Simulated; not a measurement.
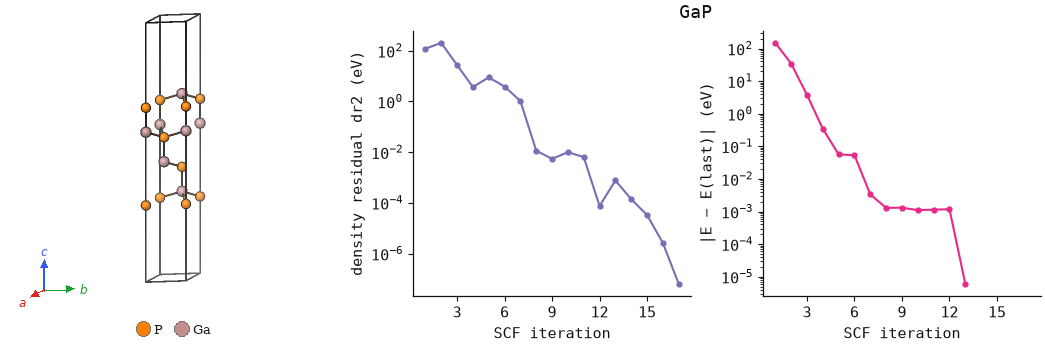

Beside the plot: the structure.

Figure. SCF iterations of a calculation: density residual dr2, distance of the Harris–Foulkes energy from its last value. The run: GaP (slab, 8 atoms in the cell), by the program, DFT PBE, scalar-relativistic, plane waves, PAW; cutoff 120 eV, 9×9×1 k-mesh, Gaussian smearing of 0.05 eV. Energy differences below 3 × 10⁻⁶ eV aren't drawn. The starting density is a sum of atomic densities corrected by a trained network.

The run converged; it took 17 iterations. The residual falls unevenly and jumps up by a factor of two or more twice on the way down. The residual starts near 100 and ends near 6 × 10⁻⁸ eV.

Time and hardware: the PBE single point behind this (8 atoms in its input) took 6.3 s (wall time) on one thread of Arm Neoverse V1, with a peak memory of 0.28 GiB. The host was shared, and the program was a development build.
